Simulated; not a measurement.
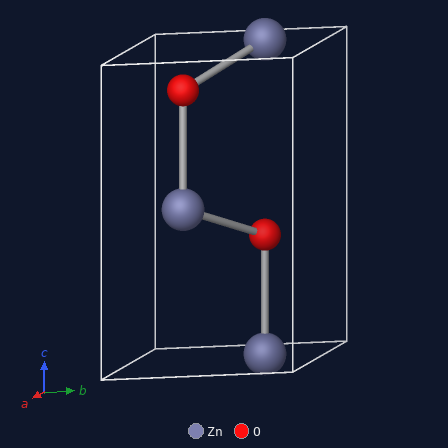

System: substitution (removed Zn, added Cd) in ZnO. The picture shows the cell.

The given structure:
```yaml
crystal:
  lattice:
    - [3.27940, 0.00000, 0.00000]
    - [-1.63970, 2.84000, 0.00000]
    - [0.00000, 0.00000, 5.29320]
  atoms:
    - { symbol: Zn, position: [0.66667, 0.33333, 0.50060] }
    - { symbol: Zn, position: [0.33333, 0.66667, 0.00060] }
    - { symbol: O, position: [0.66667, 0.33333, 0.87970] }
    - { symbol: O, position: [0.33333, 0.66667, 0.37970] }
```

Calculation: charge states of a point defect in a periodic supercell, each relaxed, energies over the elements' standard states with the Fermi level at the host's valence band top, point-charge and potential alignment terms added, no band filling term, levels over that top; plane waves with PAW datasets; energies extrapolated to zero smearing. Level: PBE, allowed.

host atoms in supercell 36; wave cutoff 420 eV; k mesh 2×2×2; occupations Gaussian; smearing width 0.01 eV; k shift (0.5, 0.5, 0.5) (mesh steps); start displacement 0.05 Å; defect kind substitution; removed element Zn; added element Cd; defect place (0.6667, 0.3333, 0.5006) (fraction of the host cell vector); host gap 0.744 eV; static dielectric xx yy zz (10.55, 10.55, 11.59).

What does the calculation give for the formation energy of each charge state against the Fermi level?

Of the charges run, 0 is the lowest at every Fermi level in the gap, so no transition level between them lies inside it. Of the charges run, the lowest is 0 at the valence band top, 0 at mid-gap and 0 at the conduction band bottom, 0.74 eV higher. With the Fermi level at mid-gap the formation energy is 1.1 eV against the elements' standard states.

| charge | formation energy with the Fermi level at the valence band top (eV) |
| --- | --- |
| +1 | 1.23 |
| 0 | 1.08 |
| −1 | 3.23 |

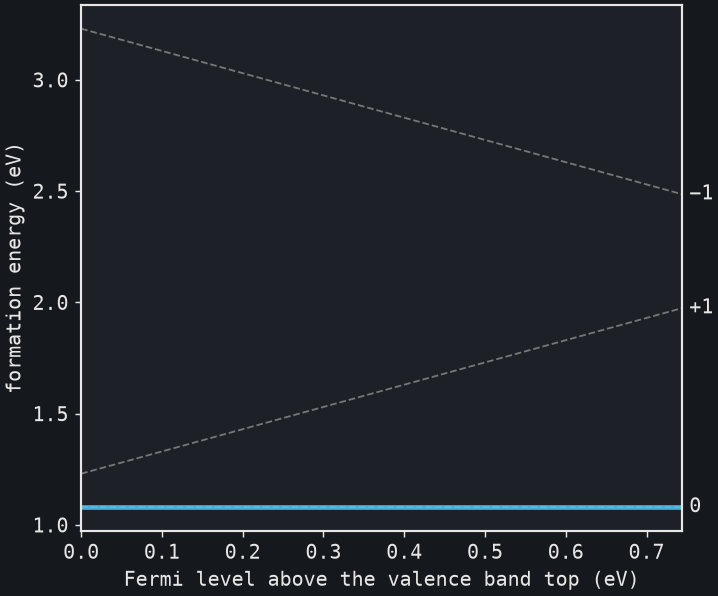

The thick line follows the lowest charge state; the axis spans the host's computed gap.

Limits of the calculation: a crossing between the sampled k points may be missed; bands overlap; charged cell in a neutralising background; coarse k mesh; fractional moment from partly filled bands; narrow smearing for a metal; random start near the defect, other minima possible; small supercell; starting moments lost.

Wall time of the runs with 36 atoms in the input: PBE single point, 4.3 s on 4 threads of Intel Xeon 6975P-C (Granite Rapids); PBE relaxation (3 runs), 72 s to 3.1 min each on 4 threads of Arm Neoverse V2. Launch command: `dft run input.yaml --threads 4 --pin off --max-ram 10240MiB --backend cpu --events-out ev --progress --plain --runs-dir out`. Each time covers all that its run computed. The machines were shared, so the times are rough. The program was a development build.
